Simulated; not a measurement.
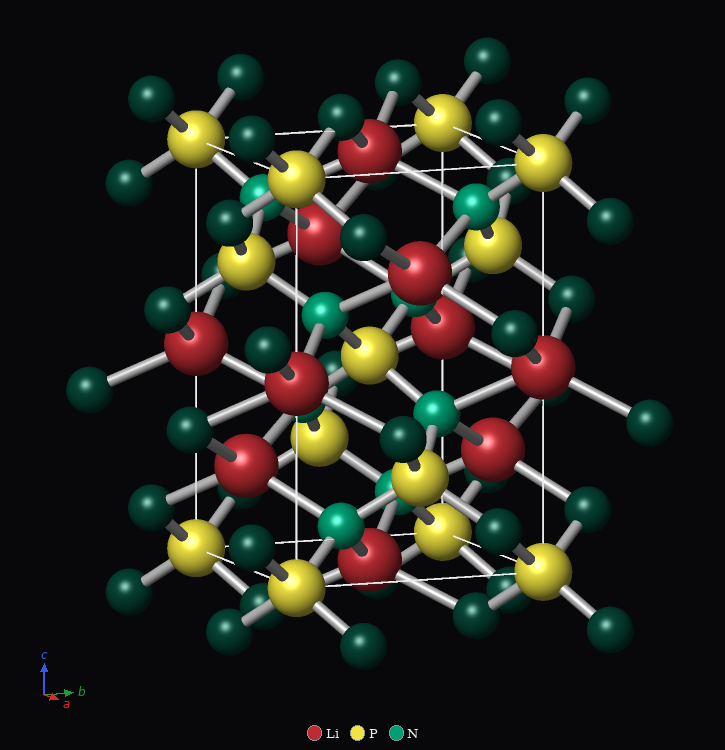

Structure drawing (ball-and-stick), viewed slightly off an axis. Thin lines show the conventional unit cell, with boundary atoms drawn in all their periodic places. Every bond is drawn to its end, so some atoms lie outside the box, in fainter colours.

Unit-cell dimensions: a = 4.58 Å, b = 4.58 Å, c = 7.12 Å, α = 90.00°, β = 90.00°, γ = 90.00°.

Bonds shown: Li–N up to 2.59 Å, N–P up to 2.06 Å (cut-off distances).

The composition is LiPN₂.

Question: State the lattice type.

Answer: Body-centred tetragonal.

Question: What is the coordination of Li?

Answer: Each Li has four N at about 2.1 Å.

Question: How many neighbours does N have, and of what kind?

Answer: Each N has two Li and two P (about 2.1 Å to Li, 1.6 Å to P).

Provenance: a structure as deposited in the Crystallography Open Database. Earlier steps of the study may have refined or changed the cell and positions. It was the input of a calculation with the program.

The PBE single point behind this (16 atoms in its input) took 1.1 s (wall time) on 4 threads of Arm Neoverse V1, with a peak memory of 0.4 GiB. The host was shared, so the time is rough. The program was a development build.
